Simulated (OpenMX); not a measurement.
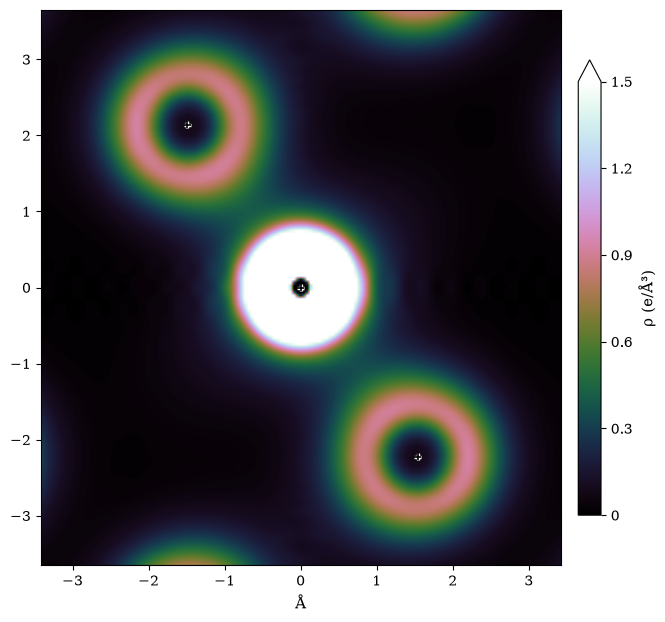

The valence pseudo-density on a plane through atoms (crosses mark nuclei in the plane).

All numbers below come from Kohn-Sham DFT of a periodic cell, LDA, OpenMX 2013 LDA set (OpenMX 3.8.5).

Candidates:
A. Te₂Mo, a = 6.36 Å, b = 3.48 Å, c = 36.18 Å, α = 90.00°, β = 90.14°, γ = 90.00°. Space group P2₁/m; a structure from a database of computed crystals, not necessarily the ambient phase.
B. SnSe₂, a = 3.81 Å, b = 3.81 Å, c = 6.14 Å, α = 90.00°, β = 90.00°, γ = 120.00°. Space group P1; changed on purpose from its base cell (scf.energycutoff = 800.0; atoms moved at random by about 0.05 A); not relaxed (largest force 1.3 eV/Å); computed pressure about 3 GPa in this cell.

Which system is this?

Answer. Candidate B: SnSe₂ on the (110) plane of the conventional cell, which holds Sn and Se. Sn–Se (2.61 Å): ρ at the midpoint is about 0.42 e/Å³. Sn–Se (2.71 Å): the density is about 0.36 e/Å³ at the midpoint.

Cost: of two timed runs behind this, the shorter took 3.9 min of wall time and the longer 4 min, on one thread of Arm Neoverse V2 or Intel Xeon Platinum 8259CL (Skylake/Cascade Lake). Among them: LDA band structure, 4 min. Launch command of the longer: `openmx Te2Mo.dat -nt 1 > Te2Mo.std`. The hosts were shared with other jobs.
